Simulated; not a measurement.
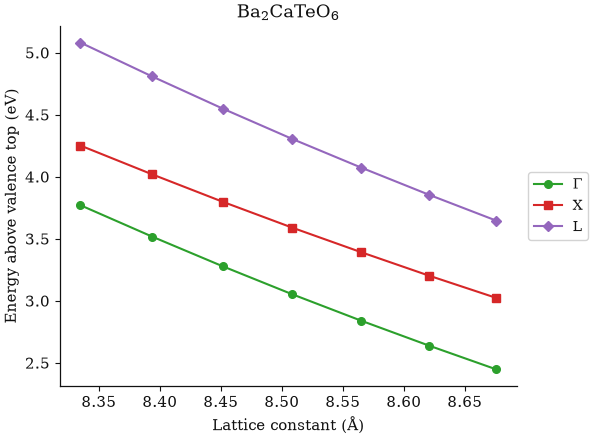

Lowest conduction level at each named k point, counted from the valence-band top at Γ.

System: Ba₂CaTeO₆, space group Fm-3m, 10 atoms in the primitive cell. The cell is scaled at fixed shape and fractional positions. PBE, built-in PAW, no spin polarisation, no spin-orbit coupling, 6×6×6 k mesh, 420 eV cutoff, Fermi-Dirac smearing of 0.05 eV.

**How does each level move from a = 8.335 Å to a = 8.676 Å?**

Γ falls by 1.32 eV, X falls by 1.23 eV and L falls by 1.43 eV.

**What are the deformation potentials dE/d ln V?**

Straight lines against ln V have slopes of −11.0 eV at Γ, −10.2 eV at X and −11.9 eV at L.

**Which of these conduction levels is lowest, and does that change?**

The lowest is the one at Γ, over the whole range, so among these points the gap stays direct.

The values:
```
       cell  Γ (eV)  X (eV)  L (eV)
a = 8.335 Å    3.77    4.25    5.08
a = 8.394 Å    3.52    4.02    4.81
a = 8.452 Å    3.28    3.80    4.55
a = 8.509 Å    3.05    3.59    4.30
a = 8.565 Å    2.84    3.39    4.07
a = 8.621 Å    2.64    3.20    3.85
a = 8.676 Å    2.45    3.02    3.65
```

Spin-orbit coupling is left out, which matters for Te. LDA, GGA and most meta-GGA functionals understate gaps. The cell is a database's computed one.

Cost: 7 timed runs behind this (PBE single point; inputs of 10 atoms) took 2.8 to 3.8 s of wall time each (median 3 s), on 4 threads of Arm Neoverse V1. Launch command: `dft run input.yaml --threads 4 --pin off --max-ram 11264MiB --backend cpu --events-out ev --progress --plain --runs-dir out`. The hosts were shared with other jobs. The program was a development build.
